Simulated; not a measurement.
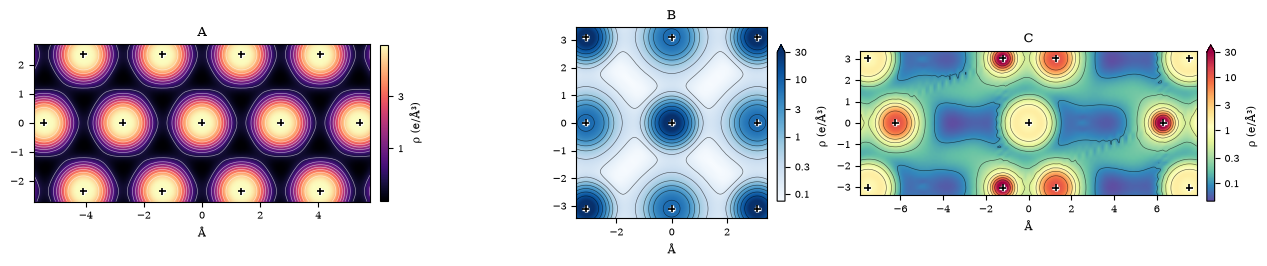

The valence charge density (pseudo) of 3 systems, each on a plane through atoms (crosses mark nuclei in the plane).

All numbers below come from DFT r2SCAN, scalar-relativistic, plane waves, PAW.

System 1: LaGePt, the (110) plane of the conventional cell. Space group I4₁md; a structure from a database of computed crystals, not necessarily the ambient phase.

```cif
data_structure
_symmetry_space_group_name_H-M 'P 1'
_symmetry_Int_Tables_number 1
_cell_length_a 4.2886
_cell_length_b 4.2886
_cell_length_c 15.0437
_cell_angle_alpha 90.000
_cell_angle_beta 90.000
_cell_angle_gamma 90.000
_cell_volume 276.69
loop_
_atom_site_label
_atom_site_type_symbol
_atom_site_fract_x
_atom_site_fract_y
_atom_site_fract_z
_atom_site_occupancy
La1 La 0.50000 0.00000 0.24986 1
La2 La 0.00000 0.50000 0.74986 1
La3 La 0.00000 0.00000 0.49986 1
La4 La 0.50000 0.50000 0.99986 1
Ge1 Ge 0.00000 0.50000 0.16898 1
Ge2 Ge 0.50000 0.00000 0.66898 1
Ge3 Ge 0.50000 0.50000 0.41898 1
Ge4 Ge 0.00000 0.00000 0.91898 1
Pt1 Pt 0.00000 0.50000 0.33516 1
Pt2 Pt 0.50000 0.00000 0.83516 1
Pt3 Pt 0.00000 0.00000 0.08516 1
Pt4 Pt 0.50000 0.50000 0.58516 1
```

System 2: Ir, the (111) plane of the conventional cell. Space group Fm-3m; computed without spin polarisation.

```
Ir
1.0
     2.71823    1.56937   -2.21943
     0.00000    3.13874    2.21943
     2.71823   -1.56937    2.21943
Ir
4
Direct
  0.00000 0.00000 0.00000
  0.00000 0.50000 0.50000
  0.50000 0.00000 0.50000
  0.50000 0.50000 0.00000
```

System 3: LuBi, the (001) plane of the conventional cell. Space group Fm-3m; a structure from a database of computed crystals, not necessarily the ambient phase.

**Which map belongs to which system?**

Panel A is system 2, Ir: the plane holds Ir. Ir–Ir (2.72 Å): ρ is about 0.45 e/Å³ halfway. Panel B is system 3, LuBi: the plane holds Lu and Bi. Lu–Bi (3.10 Å): ρ is about 0.24 e/Å³ halfway. Panel C is system 1, LaGePt: the plane holds La, Ge and Pt. Ge–Pt (2.50 Å): ρ is about 0.52 e/Å³ halfway.

Wall times: r2SCAN single point, 10 s on 2 threads; r2SCAN cell relaxation (2 runs, 2 to 6 atoms), 2.2 to 22 min each on 2 to 4 threads. They ran on Intel Xeon at 2.5 GHz (Skylake/Cascade Lake). Launch command of the longest: `dft run input.yaml --threads 4 --pin off --max-ram 10240MiB --backend cpu --events-out ev --progress --plain --runs-dir out`. This isn't a like-for-like benchmark. The hosts were shared with other jobs. The program was a development build.
